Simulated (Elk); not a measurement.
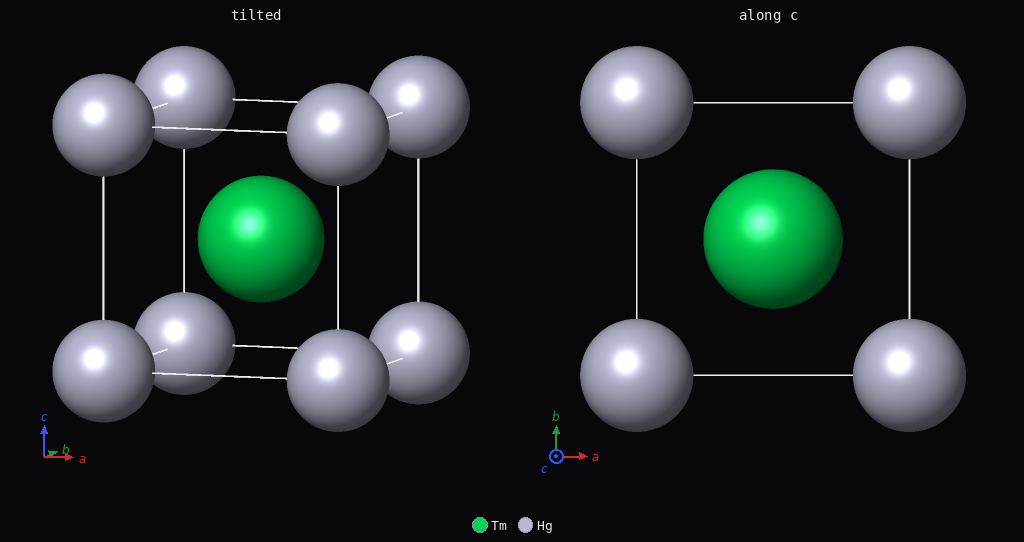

Shown here is a spheres-only view of the crystal, taken slightly off an axis and along the c axis. Lines trace the edges of the conventional unit cell.

Lattice: a = 3.595 Å, b = 3.595 Å, c = 3.595 Å, α = 90.00°, β = 90.00°, γ = 90.00°.

What is the chemical formula?

Answer. TmHg. The cell holds 1 Tm, 1 Hg, counting shared atoms by their share.

Space group?

Answer. Pm-3m (No. 221), with Tm on 1b and Hg on 1a.

Name the structure type.

Answer. Caesium chloride (CsCl, B2) type.

The starting point was a structure as deposited in the Crystallography Open Database. The cell was then strained or its atoms displaced on purpose. A calculation with Elk used it as input.

The Elk run behind this (2 atoms in its input) took 2.9 min of wall time on one thread of Intel Xeon 6975P-C (Granite Rapids). The command was `OMP_NUM_THREADS=1 elk`. The host was shared with other jobs.
